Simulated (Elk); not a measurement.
# Band-structure calculation of In$_{2}$Au (part 2 of 2)

Continued. System: In$_{2}$Au (Fm-3m, 3 atoms in the cell). Method: DFT, PBEsol, all-electron APW+lo, speed of light scaled, Dirac cores, scalar-relativistic bands with second-variational spin-orbit coupling (Elk 11.2.3 (patched build)); R·Gmax 7.5, 8×8×8 k-mesh. The structure derives from an entry of the Crystallography Open Database. It belongs to a series of runs on one base structure; here: speed of light scaled by 0.85.

Geometry of the input (Å; fractional positions):
```
0.0000  3.2510  3.2510
3.2510  0.0000  3.2510
3.2510  3.2510  0.0000
In 0.2500  0.2500  0.2500
In 0.7500  0.7500  0.7500
Au 0.0000  0.0000  0.0000
```

INFO.OUT, continued
```
Charges :
 core                        :    108.0000000
 valence                     :    69.00000000
 interstitial                :    5.389149111
 muffin-tins (core leakage)
  species : 1 (In)
   atom 1                    :    47.03371793     (  0.2845865522E-03)
   atom 2                    :    47.03371793     (  0.2845865522E-03)
  species : 2 (Au)
   atom 1                    :    77.54341503     (  0.1331509020E-03)
 total in muffin-tins        :    171.6108509
 total calculated charge     :    176.9988499
 total charge                :    177.0000000
 error                       :   0.1150078503E-02

Moments :
 interstitial                :  -0.2871685785E-25  0.6026584579E-24  0.4929647094E-24
 muffin-tins
  species : 1 (In)
   atom 1                    :  -0.7577248820E-19 -0.1120087733E-18 -0.1366816668E-19
   atom 2                    :  -0.7577248820E-19 -0.1120087733E-18 -0.1366816668E-19
  species : 2 (Au)
   atom 1                    :   0.3794252978E-22  0.2562481703E-22 -0.9464599462E-22
 total in muffin-tins        :  -0.1515070339E-18 -0.2239919219E-18 -0.2743097935E-19
 total moment                :  -0.1515070626E-18 -0.2239913192E-18 -0.2743048638E-19

RMS change in Kohn-Sham potential (target) :   0.2412800254     (  0.1000000000E-05)
Absolute change in total energy (target)   :   0.3884799899     (  0.1000000000E-04)

[... loops left out ...]

┌──────────────────┐
│ Loop number : 17 │
└──────────────────┘

Energies :
 Fermi                       :     0.24535194469674
 sum of occupied eigenvalues :     -19376.925982166
 electron kinetic            :      37129.906935512
 core electron kinetic       :      35832.551675387
 Coulomb                     :     -67960.789196838
 Coulomb potential           :     -55598.195812033
 nuclear-nuclear             :     -2778.5753176559
 electron-nuclear            :     -74827.688195131
 Hartree                     :      9645.4743159487
 Madelung                    :     -40161.691290821
 xc potential                :     -908.63710564427
 xc effective B-field        :    -0.60907864817044E-09
 external B-field            :      0.0000000000000
 exchange                    :     -679.30700415966
 correlation                 :     -11.387613355901
 electron entropic           :    -0.43944337108897E-03
 total energy                :     -31521.577318285
 (external B-field energy excluded from total)

Charges :
 core                        :    108.0000000
 valence                     :    69.00000000
 interstitial                :    5.009116198
 muffin-tins (core leakage)
  species : 1 (In)
   atom 1                    :    47.01249693     (  0.2735563897E-03)
   atom 2                    :    47.01249693     (  0.2735563897E-03)
  species : 2 (Au)
   atom 1                    :    77.96588994     (  0.1177424473E-03)
 total in muffin-tins        :    171.9908838
 total calculated charge     :    176.9989128
 total charge                :    177.0000000
 error                       :   0.1087200386E-02

Moments :
 interstitial                :   0.2199333372E-22 -0.1010738898E-22  0.2467320149E-22
 muffin-tins
  species : 1 (In)
   atom 1                    :   0.5905226387E-19 -0.7154211183E-19 -0.5391503101E-20
   atom 2                    :   0.5905226387E-19 -0.7154211183E-19 -0.5391503101E-20
  species : 2 (Au)
   atom 1                    :   0.1024854284E-21  0.5601725176E-23  0.5292581069E-22
 total in muffin-tins        :   0.1182070132E-18 -0.1430786219E-18 -0.1073008039E-19
 total moment                :   0.1182290065E-18 -0.1430887293E-18 -0.1070540719E-19

RMS change in Kohn-Sham potential (target) :   0.6193087095E-08 (  0.1000000000E-05)
Absolute change in total energy (target)   :   0.7191607438E-05 (  0.1000000000E-04)

Convergence targets achieved

┌──────────────────┐
│ Loop number : 18 │
└──────────────────┘

Energies :
 Fermi                       :     0.24535194438855
 sum of occupied eigenvalues :     -19376.925982229
 electron kinetic            :      37129.906935883
 core electron kinetic       :      35832.551675647
 Coulomb                     :     -67960.789197156
 Coulomb potential           :     -55598.195812234
 nuclear-nuclear             :     -2778.5753176559
 electron-nuclear            :     -74827.688195612
 Hartree                     :      9645.4743161123
 Madelung                    :     -40161.691291039
 xc potential                :     -908.63710587814
 xc effective B-field        :    -0.60907872296776E-09
 external B-field            :      0.0000000000000
 exchange                    :     -679.30700416387
 correlation                 :     -11.387613355585
 electron entropic           :    -0.43944338325205E-03
 total energy                :     -31521.577318235
 (external B-field energy excluded from total)

Charges :
 core                        :    108.0000000
 valence                     :    69.00000000
 interstitial                :    5.009116182
 muffin-tins (core leakage)
  species : 1 (In)
   atom 1                    :    47.01249694     (  0.2735563889E-03)
   atom 2                    :    47.01249694     (  0.2735563889E-03)
  species : 2 (Au)
   atom 1                    :    77.96588994     (  0.1177424478E-03)
 total in muffin-tins        :    171.9908838
 total calculated charge     :    176.9989128
 total charge                :    177.0000000
 error                       :   0.1087200376E-02

Moments :
 interstitial                :   0.8158236230E-23 -0.1286633662E-22 -0.8309985658E-22
 muffin-tins
  species : 1 (In)
   atom 1                    :  -0.4400049331E-19 -0.5057389461E-19 -0.2492988529E-19
   atom 2                    :  -0.4400049331E-19 -0.5057389461E-19 -0.2492988529E-19
  species : 2 (Au)
   atom 1                    :  -0.3886829660E-22  0.1104280391E-21  0.2564330439E-23
 total in muffin-tins        :  -0.8803985492E-19 -0.1010373612E-18 -0.4985720625E-19
 total moment                :  -0.8803169668E-19 -0.1010502275E-18 -0.4994030611E-19

┌──────────────────────────────┐
│ Self-consistent loop stopped │
└──────────────────────────────┘

Warning : core states of species 1 leak from the muffin-tin :   0.2735563889E-03

Warning : core states of species 2 leak from the muffin-tin :   0.1177424478E-03

Wrote STATE.OUT
```

File EVALCORE.OUT
```
Species :    1 (In), atom :    1
 n =  1, l =  0, k =  1 :   -1032.972399
 n =  2, l =  0, k =  1 :   -155.6971390
 n =  2, l =  1, k =  1 :   -145.0995943
 n =  2, l =  1, k =  2 :   -134.0296278
 n =  3, l =  0, k =  1 :   -29.26259610
 n =  3, l =  1, k =  1 :   -25.01247073
 n =  3, l =  1, k =  2 :   -23.00669376
 n =  3, l =  2, k =  2 :   -15.63038324
 n =  3, l =  2, k =  3 :   -15.23404968
 n =  4, l =  0, k =  1 :   -4.128754454

Species :    1 (In), atom :    2
 n =  1, l =  0, k =  1 :   -1032.972399
 n =  2, l =  0, k =  1 :   -155.6971390
 n =  2, l =  1, k =  1 :   -145.0995943
 n =  2, l =  1, k =  2 :   -134.0296278
 n =  3, l =  0, k =  1 :   -29.26259610
 n =  3, l =  1, k =  1 :   -25.01247073
 n =  3, l =  1, k =  2 :   -23.00669376
 n =  3, l =  2, k =  2 :   -15.63038324
 n =  3, l =  2, k =  3 :   -15.23404968
 n =  4, l =  0, k =  1 :   -4.128754454

Species :    2 (Au), atom :    1
 n =  1, l =  0, k =  1 :   -3106.849670
 n =  2, l =  0, k =  1 :   -561.7113521
 n =  2, l =  1, k =  1 :   -537.7506974
 n =  2, l =  1, k =  2 :   -433.7908219
 n =  3, l =  0, k =  1 :   -132.7265964
 n =  3, l =  1, k =  1 :   -122.2551964
 n =  3, l =  1, k =  2 :   -99.17584811
 n =  3, l =  2, k =  2 :   -82.86789278
 n =  3, l =  2, k =  3 :   -78.41761089
 n =  4, l =  0, k =  1 :   -28.96792106
 n =  4, l =  1, k =  1 :   -24.53870634
 n =  4, l =  1, k =  2 :   -18.95360261
 n =  4, l =  2, k =  2 :   -12.13344381
 n =  4, l =  2, k =  3 :   -11.20474142
 n =  5, l =  0, k =  1 :   -4.165314360
```

File EFG.OUT
```
(electric field gradient tensor is in Cartesian coordinates)


Species :    1 (In), atom :    1

 EFG tensor :
 -0.1017161355E-15 -0.8641278013E-17  0.2849534935E-17
 -0.8641278013E-17 -0.1044624085E-16 -0.1478960532E-16
  0.2849534935E-17 -0.1478960532E-16  0.1121623763E-15
 trace :   0.1627025617E-29
 eigenvalues :
 -0.1025370475E-15 -0.1145297805E-16  0.1139900256E-15


Species :    1 (In), atom :    2

 EFG tensor :
 -0.1044409360E-15 -0.1135455554E-16 -0.3831996977E-17
 -0.1135455554E-16 -0.6286785508E-17 -0.1571363090E-16
 -0.3831996977E-17 -0.1571363090E-16  0.1107277216E-15
 trace :  -0.5176899691E-30
 eigenvalues :
 -0.1058831016E-15 -0.6942800047E-17  0.1128259017E-15


Species :    2 (Au), atom :    1

 EFG tensor :
 -0.3548461053E-16 -0.1446392424E-16 -0.8273181531E-17
 -0.1446392424E-16 -0.3341815203E-16 -0.2289593946E-16
 -0.8273181531E-17 -0.2289593946E-16  0.6890276256E-16
 trace :  -0.3328006944E-30
 eigenvalues :
 -0.5292443944E-16 -0.2110760309E-16  0.7403204253E-16
```

File LINENGY.OUT
```
Species : 1 (In), atom : 1
 APW functions :
  l = 0, energy derivative = 0 :   0.1500000000
  l = 1, energy derivative = 0 :   0.1500000000
  l = 2, energy derivative = 0 :   0.1500000000
  l = 3, energy derivative = 0 :   0.1500000000
  l = 4, energy derivative = 0 :   0.1500000000
  l = 5, energy derivative = 0 :   0.1500000000
  l = 6, energy derivative = 0 :   0.1500000000
  l = 7, energy derivative = 0 :   0.1500000000
  l = 8, energy derivative = 0 :   0.1500000000
 local-orbital functions :
  l.o. = 1, l = 0, energy derivative = 0 :   0.1500000000
  l.o. = 1, l = 0, energy derivative = 1 :   0.1500000000
  l.o. = 2, l = 1, energy derivative = 0 :   0.1500000000
  l.o. = 2, l = 1, energy derivative = 1 :   0.1500000000
  l.o. = 3, l = 2, energy derivative = 0 :   0.1500000000
  l.o. = 3, l = 2, energy derivative = 1 :   0.1500000000
  l.o. = 4, l = 1, energy derivative = 0 :   0.1500000000
  l.o. = 4, l = 1, energy derivative = 0 :   -2.490106249
  l.o. = 5, l = 2, energy derivative = 0 :   0.1500000000
  l.o. = 5, l = 2, energy derivative = 0 :  -0.2551786874

Species : 1 (In), atom : 2
 APW functions :
  l = 0, energy derivative = 0 :   0.1500000000
  l = 1, energy derivative = 0 :   0.1500000000
  l = 2, energy derivative = 0 :   0.1500000000
  l = 3, energy derivative = 0 :   0.1500000000
  l = 4, energy derivative = 0 :   0.1500000000
  l = 5, energy derivative = 0 :   0.1500000000
  l = 6, energy derivative = 0 :   0.1500000000
  l = 7, energy derivative = 0 :   0.1500000000
  l = 8, energy derivative = 0 :   0.1500000000
 local-orbital functions :
  l.o. = 1, l = 0, energy derivative = 0 :   0.1500000000
  l.o. = 1, l = 0, energy derivative = 1 :   0.1500000000
  l.o. = 2, l = 1, energy derivative = 0 :   0.1500000000
  l.o. = 2, l = 1, energy derivative = 1 :   0.1500000000
  l.o. = 3, l = 2, energy derivative = 0 :   0.1500000000
  l.o. = 3, l = 2, energy derivative = 1 :   0.1500000000
  l.o. = 4, l = 1, energy derivative = 0 :   0.1500000000
  l.o. = 4, l = 1, energy derivative = 0 :   -2.490106249
  l.o. = 5, l = 2, energy derivative = 0 :   0.1500000000
  l.o. = 5, l = 2, energy derivative = 0 :  -0.2551786874

Species : 2 (Au), atom : 1
 APW functions :
  l = 0, energy derivative = 0 :   0.1500000000
  l = 1, energy derivative = 0 :   0.1500000000
  l = 2, energy derivative = 0 :   0.1500000000
  l = 3, energy derivative = 0 :   0.1500000000
  l = 4, energy derivative = 0 :   0.1500000000
  l = 5, energy derivative = 0 :   0.1500000000
  l = 6, energy derivative = 0 :   0.1500000000
  l = 7, energy derivative = 0 :   0.1500000000
  l = 8, energy derivative = 0 :   0.1500000000
 local-orbital functions :
  l.o. = 1, l = 0, energy derivative = 0 :   0.1500000000
  l.o. = 1, l = 0, energy derivative = 1 :   0.1500000000
  l.o. = 2, l = 1, energy derivative = 0 :   0.1500000000
  l.o. = 2, l = 1, energy derivative = 1 :   0.1500000000
  l.o. = 3, l = 2, energy derivative = 0 :   0.1500000000
  l.o. = 3, l = 2, energy derivative = 1 :   0.1500000000
  l.o. = 4, l = 3, energy derivative = 0 :   0.1500000000
  l.o. = 4, l = 3, energy derivative = 1 :   0.1500000000
  l.o. = 5, l = 3, energy derivative = 0 :   0.1500000000
  l.o. = 5, l = 3, energy derivative = 0 :   -2.499086885
  l.o. = 6, l = 1, energy derivative = 0 :   0.1500000000
  l.o. = 6, l = 1, energy derivative = 0 :   -1.963565089
  l.o. = 7, l = 2, energy derivative = 0 :   0.1500000000
  l.o. = 7, l = 2, energy derivative = 0 :   0.1249882797
  l.o. = 8, l = 3, energy derivative = 0 :   0.1500000000
  l.o. = 8, l = 3, energy derivative = 1 :   0.1500000000
  l.o. = 8, l = 3, energy derivative = 2 :   0.1500000000
```

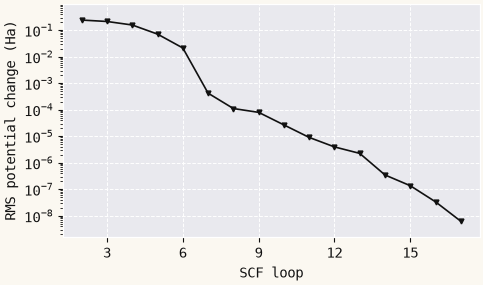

Convergence of the self-consistent field: RMS potential change against the SCF loop. The residual falls at every step.

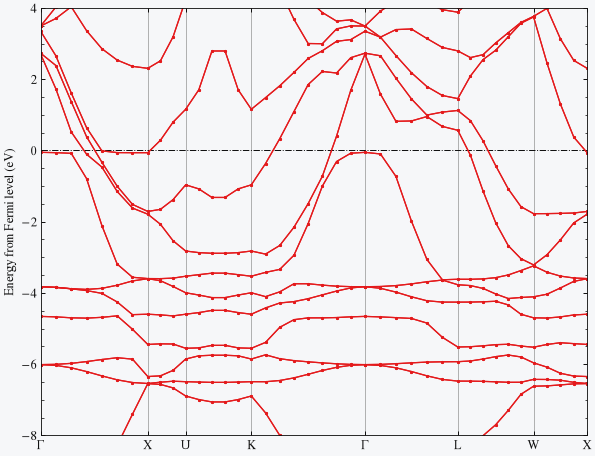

Band structure along Γ–X–U–K–Γ–L–W–X, with energies from the Fermi level. Bands cross the Fermi level: a metal at this level of theory.

Results in brief

- outcome: converged
- space group (tolerance 0.01 Å): Fm-3m (225)
- total energy: −31521.577318 hartree
- Fermi energy: 0.245352 hartree
- electronic character: metal
- wall time: 3 min
- peak memory: 0.13 GiB

Remarks

Warnings of the run: spin-orbit splittings by the second variation are low, by 9 per cent in xenon's p shell and 22 in radon's: local-orbitals by j (lorbdm 7 and 8, zora) mend levels alone; core states of species 1 leak from the muffin-tin; core states of species 2 leak from the muffin-tin.

Hardware used: one thread of Arm Neoverse V1. The host was shared with other jobs.
